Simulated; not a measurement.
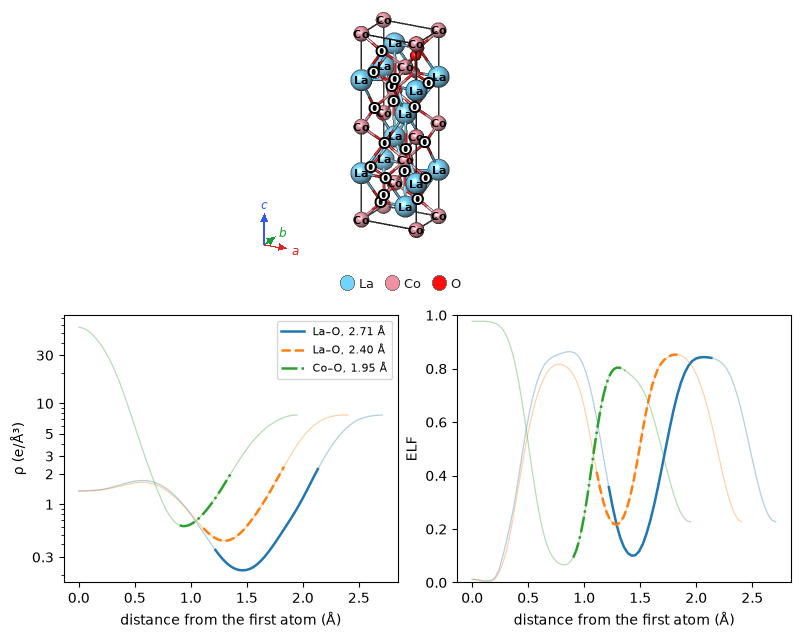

*LaCoO$_{3}$. Valence charge density (pseudo) and ELF along straight lines between neighbouring atoms. Thin, pale parts lie inside the atomic spheres. The structure is drawn too.*

Space group R-3c; the SCF solution may not be the lowest one; Hubbard U of 3.32 eV on Co d only; the program warned that a starting moment wasn't kept; spin-polarised, but the moments vanished.

Computed with an electronic-structure code, DFT PBE+U, scalar-relativistic, plane waves, PAW.

In a PAW calculation such maps are meaningful between the atoms, not at the nuclei.

The calculation's input:

```
crystal:
  lattice:
    - [2.71967284, 1.57020384, 4.34285923]
    - [-2.71967284, 1.57020384, 4.34285923]
    - [0.0, -3.14040769, 4.34285923]
  atoms:
    - { symbol: La, position: [0.75, 0.75, 0.75], spin: -0.01 }
    - { symbol: La, position: [0.25, 0.25, 0.25], spin: -0.01 }
    - { symbol: Co, position: [0.0, 0.0, 0.0], spin: 0.14 }
    - { symbol: Co, position: [0.5, 0.5, 0.5], spin: 0.14 }
    - { symbol: O, position: [0.69785, 0.80215, 0.25], spin: -0.04 }
    - { symbol: O, position: [0.80215, 0.25, 0.69785], spin: -0.04 }
    - { symbol: O, position: [0.25, 0.69785, 0.80215], spin: -0.04 }
    - { symbol: O, position: [0.30215, 0.19785, 0.75], spin: -0.04 }
    - { symbol: O, position: [0.19785, 0.75, 0.30215], spin: -0.04 }
    - { symbol: O, position: [0.75, 0.30215, 0.19785], spin: -0.04 }
basis:
  ecutwfc: 420
kpoints:
  mp_grid: { grid: [6, 6, 6] }
hamiltonian:
  xc: pbe
  hubbard: { sites: [{ species: Co, l: d, u_eff: 3.32 }] }
scf:
  occupations: { method: gaussian, width: 0.02 }
  lower_state_search: "off"
output:
  forces: true
  stress: true
  eigenvalues: true
  populations: true
  write_density: true
  write_potential: true
  elf: true
  volumetric_format: npy
magnetization:
  spin_polarized: true
relax:
  adjacent_minimum: "off"
  f_tol: 0.005
  max_steps: 80
  cell: { stress_tol: 0.05 }
```

Run with:

```sh
dft run input.yaml --threads 8 --pin off --max-ram 14336MiB --backend cpu --events-out ev --progress --plain --runs-dir out
```

Below, planes, directions and counts refer to the conventional cell (a = 5.48 Å, b = 5.48 Å, c = 13.05 Å, α = 90.00°, β = 90.00°, γ = 120.00°).

The fields are those of the run's last geometry, not of the input's.

### Compare the contacts.

La–O (2.71 Å): the density is about 0.24 e/Å³ at the midpoint; the ELF is about 0.15 at the midpoint; a largely ionic contact.
La–O (2.40 Å): ρ at the midpoint is about 0.48 e/Å³; the ELF is about 0.25 at the midpoint; an ionic contact with no shared pair.
Co–O (1.95 Å): ρ is about 0.62 e/Å³ halfway; the ELF peaks at about 0.80 in the valence shell of O, 0.7 Å from its nucleus, and is about 0.20 at the midpoint; no shared electron pair shows on this line.

The PBE+U cell relaxation behind this (10 atoms in its input) took 59 s on 8 threads of AMD EPYC 7R43 (Zen 3), with a peak memory of 1.1 GiB. The host was shared, so the time is rough. The program was a development build.
